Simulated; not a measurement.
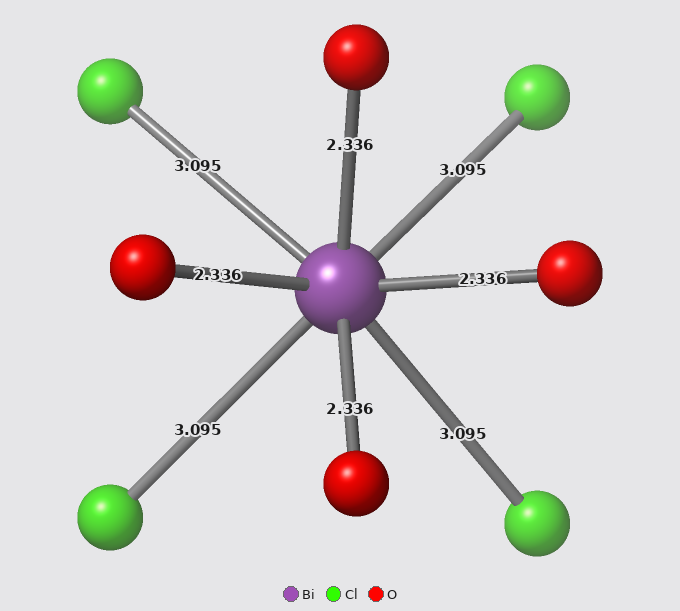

The surroundings of site Bi1 (at 0.000, 0.500, 0.843) in BiClO in space group P4/nmm, with bond lengths in Å.

The cell is taken from coordinates from a relaxation with DFT PBE, scalar-relativistic, plane waves, PAW.

```yaml
crystal:
  lattice:
    - [3.91068, 0.00000, 0.00000]
    - [0.00000, 3.91068, 0.00000]
    - [0.00000, 0.00000, 8.12125]
  atoms:
    - { symbol: Bi, position: [0.00000, 0.50000, 0.84263] }
    - { symbol: Bi, position: [0.50000, 0.00000, 0.15737] }
    - { symbol: Cl, position: [0.50000, 0.00000, 0.67139] }
    - { symbol: Cl, position: [0.00000, 0.50000, 0.32861] }
    - { symbol: O, position: [0.00000, 0.00000, 0.00000] }
    - { symbol: O, position: [0.50000, 0.50000, 0.00000] }
```

Bond valence s = exp((R0 − d)/b), R0 fitted to published crystal structures with b = 0.37 Å; R0 in Å: Bi3+–Cl 2.445; Bi3+–O 2.076.

Calculate the bond-valence sum of Bi1 from the bonds drawn.

Answer. 4 × 0.495 + 4 × 0.173 = 2.67 v.u., against a formal valence of 3: underbonded (bonds long for this ion) by 0.33.

And over the whole structure?

Answer.
```tsv
site	x, y, z	formal valence	bond-valence sum	difference
Bi1	0.000, 0.500, 0.843	+3	2.71	-0.29
Cl1	0.500, 0.000, 0.671	−1	0.72	-0.28
O1	0.000, 0.000, 0.000	−2	1.99	-0.01
```

These sums include all anions within 5 Å. The global instability index (root mean square of the differences over all atoms) is 0.24 v.u.: above 0.2, which by the usual rule of thumb marks a strained structure, or a parameter that doesn't suit the bond. Cells relaxed with PBE tend to have slightly long bonds, which would lower such sums; a cell held at other lengths needn't follow.

Run time: the PBE cell relaxation behind this (6 atoms in its input) took 7.9 s (wall time) on one thread of AMD EPYC 9R45 (Zen 5). The command was `dft run input.yaml --threads 1 --pin off --max-ram 2048MiB --backend cpu --events-out ev --progress --plain --runs-dir out`. The host was shared with other jobs. The program was a development build.
